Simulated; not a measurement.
Start from this file.

```
Se In
1.0
     4.02656    0.00000    0.00000
    -2.01328    3.55685    0.00000
     0.00000    0.00000   36.72119
Se In
2 2
Cartesian
  2.0133 3.5486 15.6887
  2.0133 3.5486 21.0325
  2.0133 1.1938 16.9618
  2.0133 1.1938 19.7594
```

Question: Before looking at a picture, describe the arrangement of atoms.

Answer: Formula: InSe. Cell content 2 In, 2 Se; Z = 2. The coordination shell of Se holds three In in a trigonal pyramidal arrangement at 2.67 to 2.68 Å. Each In atom has three Se and one In in a distorted tetrahedral arrangement (2.67 to 2.68 Å to Se, 2.80 Å to In) around it. The bonds build InSe layers parallel to (001).

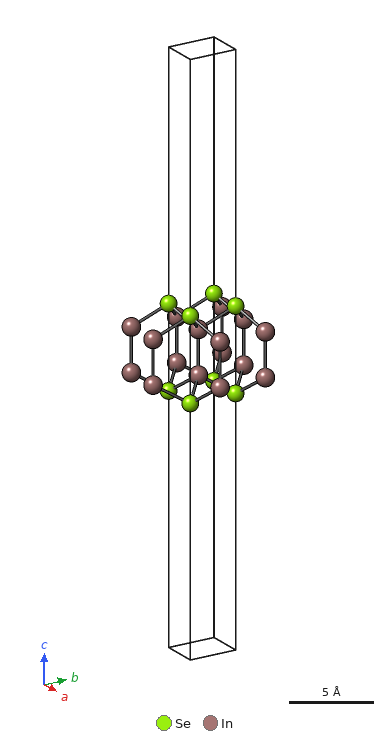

Figure: ball-and-stick view slightly off an axis. Lines trace the edges of the simulation cell. Bonds that leave the box are completed with the atoms at their other ends.

It goes back to an entry, possibly a prediction, of the Crystallography Open Database, from which a slab or single sheet was cut. The cell was then strained or its atoms displaced on purpose. The atoms were relaxed in a fixed cell with DFT PBE+D3(BJ), scalar-relativistic, plane waves, PAW.

Cost: the PBE+D3(BJ) relaxation behind this (4 atoms in its input) took 1.7 min of wall time on 2 threads of Intel Xeon 6975P-C (Granite Rapids), with a peak memory of 1.1 GiB. The command was `dft run input.yaml --threads 2 --pin off --max-ram 5120MiB --backend cpu --events-out ev --progress --plain --runs-dir out`. The host was shared, so the time is rough. The program was a development build.
